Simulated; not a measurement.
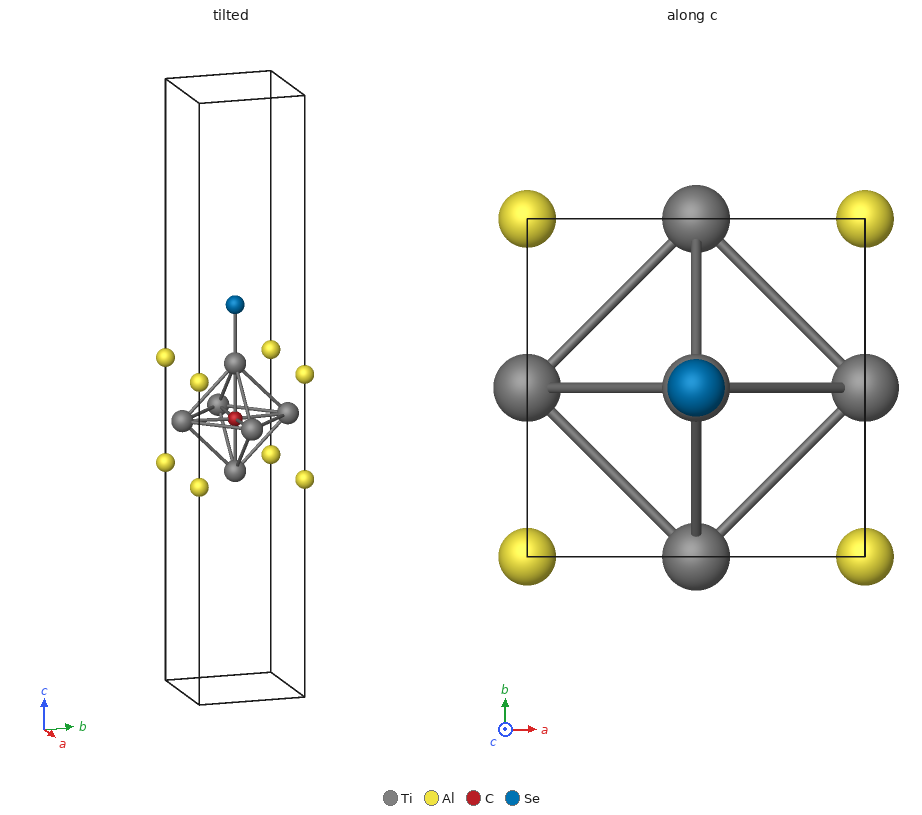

The figure gives a ball-and-stick picture of the atoms, viewed slightly off an axis and along the c axis. Atoms at the boundary of the simulation cell (the box) are drawn once for each face, edge or corner they touch. Cell: a = 4.141 Å, b = 4.141 Å, c = 23.141 Å, α = 90.00°, β = 90.00°, γ = 90.00°.

- The stoichiometry is Ti₄Al₂CSe.
- It has 8 atoms to the cell (4 Ti, 2 Al, 1 C, 1 Se).

The structure was taken from a structure based on an entry of the Materials Project, from which, or from its relaxed cell, a slab was cut and an adsorbate added. The atoms were relaxed in a fixed cell with DFT PBEsol, scalar-relativistic, plane waves, PAW, but for two held in place.

The PBEsol relaxation behind this (8 atoms in its input) took 2 min on one thread of Intel Xeon Platinum 8375C (Ice Lake), with a peak memory of 0.67 GiB. The host was shared, and the program was a development build.
